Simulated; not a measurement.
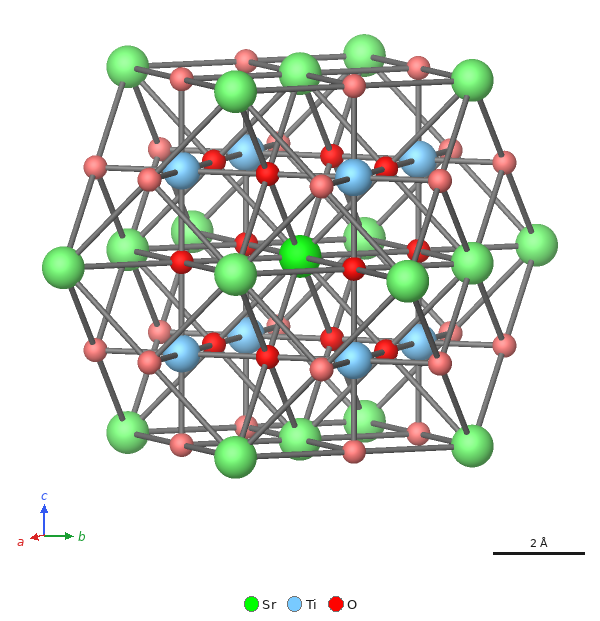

**Figure 1.** The structure (ball-and-stick view of the cell of the calculation, seen slightly off an axis; neighbours outside the cell are drawn fainter).

**Run report: SrTiO3, single-point calculation**

- system: SrTiO3 (Pm-3m, 5 atoms in the cell)
- method: DFT PBE, scalar-relativistic, plane waves, PAW, no spin polarisation

The structure derives from an entry of the Crystallography Open Database. It belongs to a series of runs on one base structure; here: volume × 1.10.

The input:
```yaml
crystal:
  lattice:
    - [4.063471698, 0.0, 0.0]
    - [0.0, 4.063471698, 0.0]
    - [0.0, 0.0, 4.063471698]
  atoms:
    - { symbol: Sr, position: [0.5, 0.5, 0.5] }
    - { symbol: Ti, position: [0.0, 0.0, 0.0] }
    - { symbol: O, position: [0.5, 0.0, 0.0] }
    - { symbol: O, position: [0.0, 0.5, 0.0] }
    - { symbol: O, position: [0.0, 0.0, 0.5] }
basis:
  ecutwfc: 420
kpoints:
  mp_grid: { grid: [8, 8, 8] }
hamiltonian:
  xc: pbe
scf:
  occupations: { method: gaussian, width: 0.02 }
output:
  forces: true
  stress: true
  eigenvalues: true
  write_density: true
  write_potential: true
  elf: true
  volumetric_format: npy
```

Hardware: 2 threads of INTEL XEON PLATINUM @ 2.10GHz (Emerald Rapids), 24 GiB of memory available, shared host.

Launched with:
```bash
dft run input.yaml --threads 2 --pin off --max-ram 5120MiB --backend cpu --events-out ev --progress --plain --runs-dir out
```

The program's output:
```
Engine: dft, x86_64-unknown-linux-gnu
Pseudopotentials: kind: paw
Pseudopotential: Sr, paw, valence charge 10, recommended cutoff 420 eV (normal), Sr.paw
Pseudopotential: Ti, paw, valence charge 12, recommended cutoff 420 eV (normal), Ti.paw
Pseudopotential: O, paw, valence charge 6, recommended cutoff 420 eV (normal), O.paw
Functional definition: PBE
  parameter kappa = 0.804
  parameter beta = 0.06672455060314922
  exchange = pbe_x(kappa = kappa, mu = beta*pi^2/3)
  correlation = pbe_c(beta = beta)
Crystal: 5 atoms, lattice volume = 67.095 Å³
Basis set: ecut = 420 eV, 1357 PW (Γ), exchange–correlation on 60×60×60 points (8 copies of the dense FFT grid, shifted against one another)
Bands: 25, of which v1, the nominal top of the filled ones, is band 20 counted from 1 (19 counted from 0)
Symmetry: 48 space group operations
Space group: Pm-3m (ITA 221), of the structure as read, at distance tolerance 4.1e-5 Å
k-points: 35 of 512
Non-local potential: Sr, projectors of the file, l = 0: 3, l = 1: 2, l = 2: 2
Non-local potential: Ti, projectors of the file, l = 0: 3, l = 1: 2, l = 2: 3, l = 3: 1
Non-local potential: O, projectors of the file, l = 0: 2, l = 1: 2, l = 2: 1
PAW form: soft (Blöchl's): semilocal exchange-correlation on the pseudo side does not see the compensation charge
PAW one-centre angular grid: Sr, 110 points (default); XC on 64 Gauss nodes
PAW one-centre angular grid: Ti, 590 points (default); XC on 64 Gauss nodes
PAW one-centre angular grid: O, 110 points (default); XC on 64 Gauss nodes
Initial density: superposition of atomic densities (neutral atoms: chi_scale 0, normalization atom), corrected by the library's trained network
Initial wavefunctions: pseudopotential atomic-orbital guess
Functional: x = pbe(κ = 0.804, μ = 0.2195149727645171), c = pbe(β = 0.06672455060314922)
SCF iter   1: F=—  HF=-7754.212194 eV  |F-HF|=—  |Δ(HF+E_count)|=         —  Δρ=1.89e-3  dr2=1.70e-3  ethr=1.77e-3  ⟨swp⟩=7.5  Hψ=4607  notcnv=0
preconditioner: auto → Resta (q_TF=auto, 2.503 Å⁻¹)  ε∞=5.7  [insulator: Δε(μ)=1.630 eV  Ē_g=11.418 eV  σ=0.020 eV  W_gap=1.00  n_scr=18 (ndim 8)  ℏωp=24.8 eV  f_vac=0.003  D(μ)=0.00/eV (n_scr^D=0)  ε∞_Penn≈5.7]
SCF iter   2: F=—  HF=-7754.214532 eV  |F-HF|=—  |Δ(HF+E_count)|=   2.34e-3  Δρ=8.12e-4  dr2=2.71e-4  ethr=4.25e-6  ⟨swp⟩=3.2  Hψ=1858  notcnv=0  defer=14
SCF iter   3: F=—  HF=-7754.214672 eV  |F-HF|=—  |Δ(HF+E_count)|=   1.40e-4  Δρ=1.68e-4  dr2=2.43e-5  ethr=6.78e-7  ⟨swp⟩=2.3  Hψ=1107  notcnv=0  defer=17
SCF iter   4: F=—  HF=-7754.214624 eV  |F-HF|=—  |Δ(HF+E_count)|=   4.77e-5  Δρ=5.44e-5  dr2=3.43e-6  ethr=6.07e-8  ⟨swp⟩=2.5  Hψ=1409  notcnv=0  defer=17
SCF iter   5: F=—  HF=-7754.214623 eV  |F-HF|=—  |Δ(HF+E_count)|=   5.38e-7  Δρ=1.33e-5  dr2=2.62e-7  ethr=8.58e-9  ⟨swp⟩=2.0  Hψ=932  notcnv=0  defer=17
SCF iter   6: F=-7754.214623 eV  HF=-7754.214623 eV  |F-HF|=3.17e-8  |Δ(HF+E_count)|=   7.64e-8  Δρ=6.30e-6  dr2=4.77e-8  ethr=2.50e-10  ⟨swp⟩=13.1  Hψ=6598  notcnv=0
SCF 1 converged in 6 iterations: F = -7754.214623 eV  dr2 = 4.77e-8
  greatest PAW one-centre occupation: 0.999 electrons in one spin orbital (limit 2), on the Ti atom at site 1 (counted from 0), in its partial waves of l = 0
```

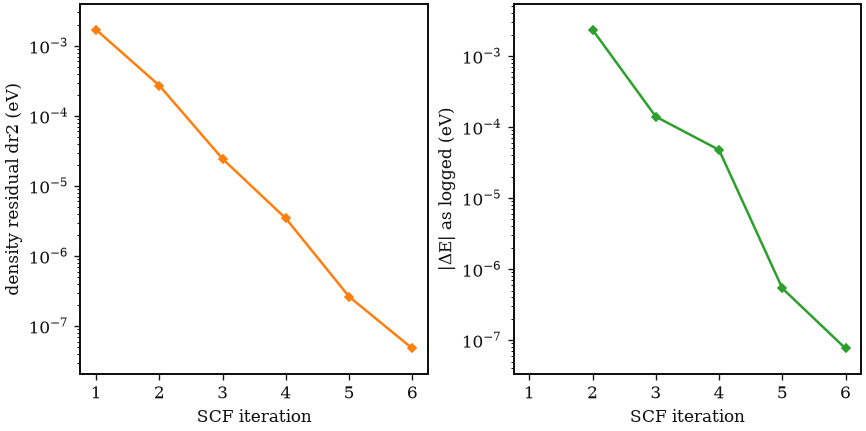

**Figure 2.** Convergence of the self-consistent field: density residual dr2 and size of the energy change against the SCF iteration. The residual falls at every step.

```
SCF converged after 6 iterations
Free energy (F): -7754.214623 eV
Harris-Foulkes:  -7754.214623 eV  (|F-HF|=3.17e-8)
Internal energy: -7754.214623 eV  (E = F + TS)
E sigma→0 (E₀):  -7754.214623 eV
Fermi energy:    9.235099 eV
--- Per-component energies (eV) ---
  E_band       = -268.973407
  E_kinetic    = 1035.690941
  E_local      = -2534.765833  (includes V_loc(G=0)·N_el)
  E_nonlocal   = 347.283270
  E_hartree    = 881.411857
  E_xc         = -493.213933
  E_vxc        = -567.779302  (∫ρ·V_xc dr)
  E_paw        = -4212.084285  (= ΣΔE_a)
  E_vpaw       = -312.231808  (= ΣTr[D̂ρ^β])
  E_aug_tail   = 0.007445  (compensation charges beyond the density's cutoff)
  E_ewald      = -2778.544085
  E_smearing   = -0.000000  (= −TS)
  E_closure    = 0.000000  (closes the sum)
  Σ components = -7754.214623   (vs F -7754.214623, Δ=0.00e0)
--- Forces (eV/Å), atoms counted from 1 ---
  atom   1  Sr    -0.00000000    -0.00000000     0.00000000
  atom   2  Ti    -0.00000000    -0.00000000     0.00000000
  atom   3  O      0.00000000    -0.00000000     0.00000000
  atom   4  O      0.00000000     0.00000000     0.00000000
  atom   5  O      0.00000000     0.00000000     0.00000000
  max |Σ_I F_I| component: 1.99e-29 eV/Å
--- Stress (GPa, compression-positive) ---
      -13.161491      -0.000000       0.000000
        0.000000     -13.161491       0.000000
        0.000000       0.000000     -13.161491
  P = ⅓ Tr σ = -13.1615 GPa (-131.615 kbar)
--- Band table (eV; the first three rows and the last of 35) ---
  k-point 0: bands = ["-48.4716", "-24.7011", "-24.6595", "-24.6595", "-24.6595", "-8.5869", "-7.7161", "-7.7161", "-6.6586", "-6.6586", "-6.6586", "5.7135", "5.7135", "5.7135", "7.4232", "7.4232", "7.4232", "8.0125", "8.0125", "8.0125", "10.0608", "10.0608", "10.0608", "11.9466", "11.9466"]
  k-point 1: bands = ["-48.4715", "-24.7132", "-24.6593", "-24.6593", "-24.6513", "-8.5915", "-7.7360", "-7.7121", "-6.6544", "-6.6544", "-6.5693", "5.5387", "5.7163", "5.7163", "7.2486", "7.2486", "7.3148", "7.5966", "7.9280", "7.9280", "10.0775", "10.3483", "10.3483", "11.9473", "12.3513"]
  k-point 2: bands = ["-48.4713", "-24.7352", "-24.6587", "-24.6587", "-24.6386", "-8.6373", "-7.7082", "-7.7026", "-6.6442", "-6.6442", "-6.3909", "5.1041", "5.7307", "5.7307", "6.8585", "6.8585", "6.8655", "7.0735", "7.8089", "7.8089", "10.1185", "10.9269", "10.9269", "11.9490", "13.0648"]
  k-point 34: bands = ["-48.4697", "-24.6952", "-24.6952", "-24.6952", "-24.6678", "-7.5243", "-7.5243", "-7.5243", "-6.8238", "-6.8238", "-6.8238", "4.0419", "4.6634", "4.6634", "5.0344", "5.0344", "5.0344", "8.4094", "8.4094", "8.4094", "12.1784", "12.1784", "12.1784", "14.9229", "14.9229"]
```

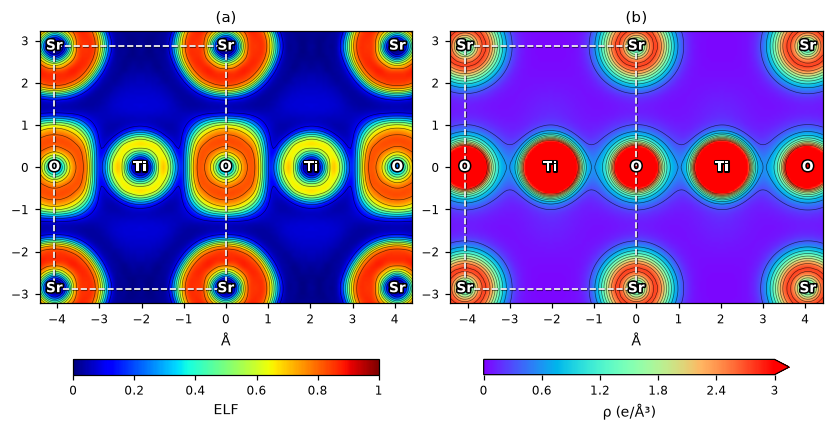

**Figure 3.** (a) electron localisation function; (b) valence electron density on the (011) plane of the conventional cell. The section cuts through Sr, Ti and O sites. Ti–O (2.03 Å): ρ at the midpoint is about 0.59 e/Å³; the ELF is about 0.20 at the midpoint. Sr–O (2.87 Å): ρ is about 0.11 e/Å³ halfway; the ELF is about 0.05 at the midpoint (a largely ionic contact). Away from the nuclei the density in this plane falls to 0.03 e/Å³ at its lowest. The strong features right at Sr and Ti lie inside the PAW spheres (semicore, d or f shells) and say nothing about bonding. In a PAW calculation such maps are meaningful between the atoms, not at the nuclei.

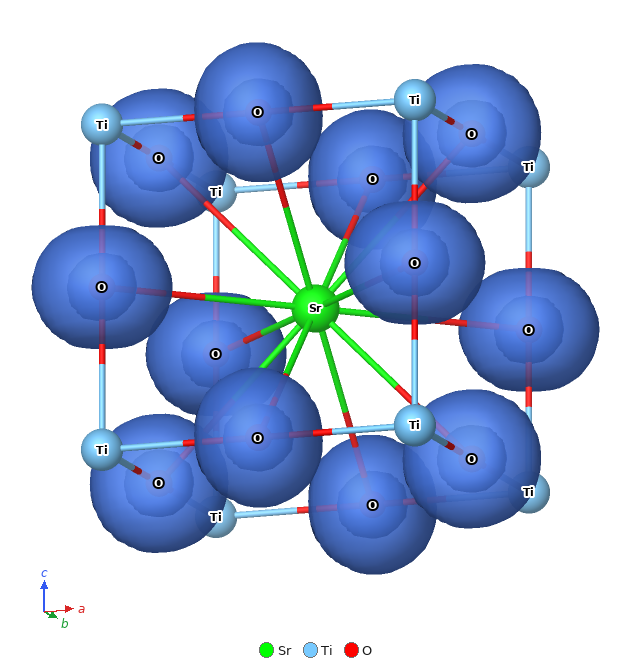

**Figure 4.** Isosurface of the ELF at 0.75 (blue), seen at an oblique angle. Only the valence region is drawn (cores and ρ < 0.01 e/Å³ removed). Sticks mark near contacts. The outline is the cell set on symmetry axes. Profiles from the grid: Ti–O (2.03 Å): the ELF is about 0.20 at the midpoint. Sr–O (2.87 Å): the ELF is about 0.05 at the midpoint (a largely ionic contact).

Results in brief:

```csv
quantity,value
outcome,converged
space group (tolerance 0.01 Å),Pm-3m (221)
electrons treated,40
free energy,−7754.2146 eV
Fermi energy,9.235 eV
gap on the k-point mesh,1.65 eV
pressure,−13.16 GPa
largest force (length of the vector),under 0.001 eV/Å
wall time,1.3 s (CPU time 2.4 s)
peak memory,0.42 GiB
```

Notes:

The cell is under a tension of 13.2 GPa at this level, so it is not at its volume of zero pressure.
